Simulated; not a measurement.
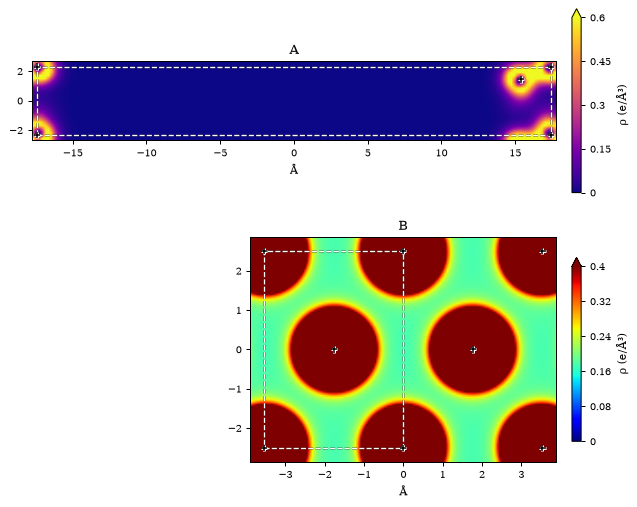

The valence pseudo-density of 2 systems, each on a plane through atoms (crosses mark nuclei in the plane).

These are results of DFT r2SCAN, scalar-relativistic, plane waves, PAW, not measurements.

System 1: Hf, the (101) plane of the conventional cell. Space group Im-3m.

System 2: P, the (100) plane of the conventional cell. Space group Pmna; a cell that goes back to a database of computed crystals (as listed there, or changed since), not necessarily the ambient phase; not relaxed (largest force 0.5 eV/Å).

```cif
data_structure
_symmetry_space_group_name_H-M 'P 1'
_symmetry_Int_Tables_number 1
_cell_length_a 3.2837
_cell_length_b 34.8570
_cell_length_c 4.6321
_cell_angle_alpha 90.000
_cell_angle_beta 90.000
_cell_angle_gamma 90.000
_cell_volume 530.19
loop_
_atom_site_label
_atom_site_type_symbol
_atom_site_fract_x
_atom_site_fract_y
_atom_site_fract_z
_atom_site_occupancy
P1 P 0.00000 0.97106 0.59461 1
P2 P 0.00000 0.02894 0.40539 1
P3 P 0.50000 0.02894 0.09461 1
P4 P 0.50000 0.97106 0.90539 1
```

Question: Match each panel to its system.

Answer: Panel A is system 2, P: the plane holds P. P–P (2.20 Å): ρ at the midpoint is about 0.81 e/Å³. Panel B is system 1, Hf: the plane holds Hf. Hf–Hf (3.06 Å): ρ at the midpoint is about 0.19 e/Å³.

Two timed runs behind this (r2SCAN single point) needed 19 s of wall time each, on 1 to 2 threads of Arm Neoverse V1 or Arm Neoverse V2. Launch command of the longer: `dft run input.yaml --threads 1 --pin off --max-ram 2560MiB --backend cpu --events-out ev --progress --plain --runs-dir out`. The hosts were shared, so the times are rough. The program was a development build.
